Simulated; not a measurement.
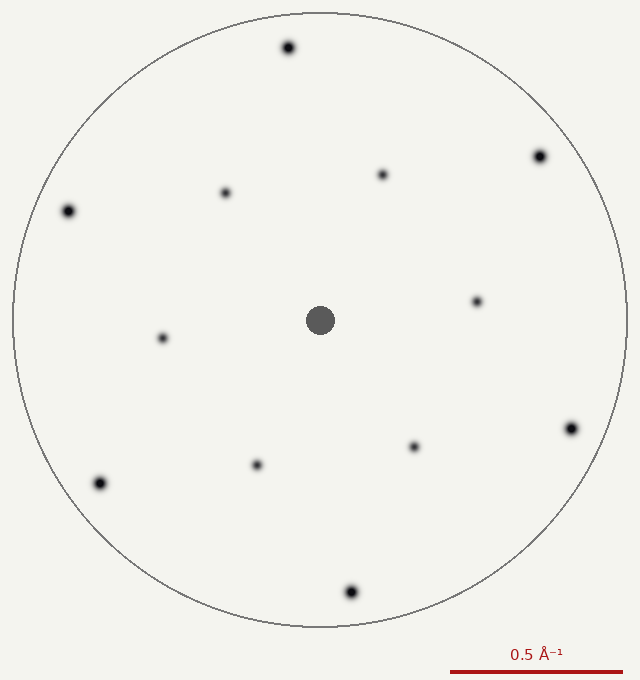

Simulated LEED pattern at 180 eV and normal incidence, from the upper face of a slab model. Spot positions follow from the surface net; brightness is a rough single-scattering estimate from the outer layers, good only for telling present from absent.

Question: Find the real-space surface cell from the pattern.

Answer: The spots form a hexagonal reciprocal net with shortest vectors 0.460 and 0.460 Å⁻¹ at 60.0°. The primitive real-space mesh has edges 2.51 and 2.51 Å at 60.0° (or its supplement) and area 5.5 Å².

The slab has composition BN (4 atoms a cell, 3.3 Å thick). Structure: the end point of a relaxation in a fixed cell with the program, DFT PBE+D3(BJ), scalar-relativistic, plane waves, PAW.

Question: Which atoms form the outermost layer?

Answer: The highest atoms of the upper face (within 0.6 Å of the top) are B, N; the spot positions alone do not show this.

Time and hardware: the PBE+D3(BJ) relaxation behind this (4 atoms in its input) took 17 s (wall time) on one thread (processor not recorded). The command was `dft run input.yaml --threads 1 --pin off --max-ram 3072MiB --backend cpu --events-out ev --progress --plain --runs-dir out`. The program was a development build.
